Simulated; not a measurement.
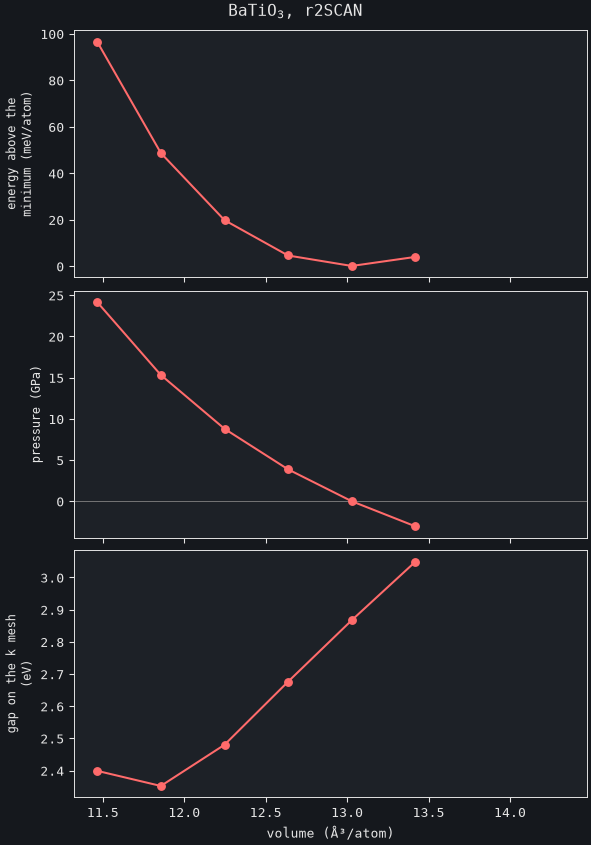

Plotted: energy above the minimum, pressure and gap on the k mesh against volume for BaTiO₃, space group R3m (No. 160).

Cell as given: a = 4.024 Å, b = 4.024 Å, c = 4.024 Å, α = 89.79°, β = 89.79°, γ = 89.79°; 5 atoms.

How it was computed, with an electronic-structure code: third-order Birch-Murnaghan fit to density functional energies at scaled volumes of the given relaxed cell, shape and atoms relaxed at each volume (as far as symmetry leaves them free); energies count from the fitted minimum; plane waves with PAW datasets, Γ-centred k mesh. Level: r2SCAN, no spin polarisation.

- wave cutoff: 500 eV
- k mesh: 6×6×6
- occupations: Gaussian
- smearing width: 0.02 eV

The points at volume 13.810 Å³/atom and 14.331 Å³/atom are left out of the plot. What values does the calculation give there?

| volume (Å³/atom) | energy above the minimum (meV/atom) | pressure (GPa) | gap on the k mesh (eV) |
| --- | --- | --- | --- |
| 13.810 | 14.5 | −5.46 | 3.205 |
| 14.331 | 36.3 | −7.84 | 3.359 |

Wall-clock times with 5 atoms in the input, where recorded: r2SCAN fixed-volume relaxation (7 runs), 11 to 45 s each; r2SCAN cell relaxation, 43 s. They ran on one thread of Intel Xeon 6975P-C (Granite Rapids). This isn't a like-for-like benchmark. The hosts were shared, so the times are rough. The program was a development build.
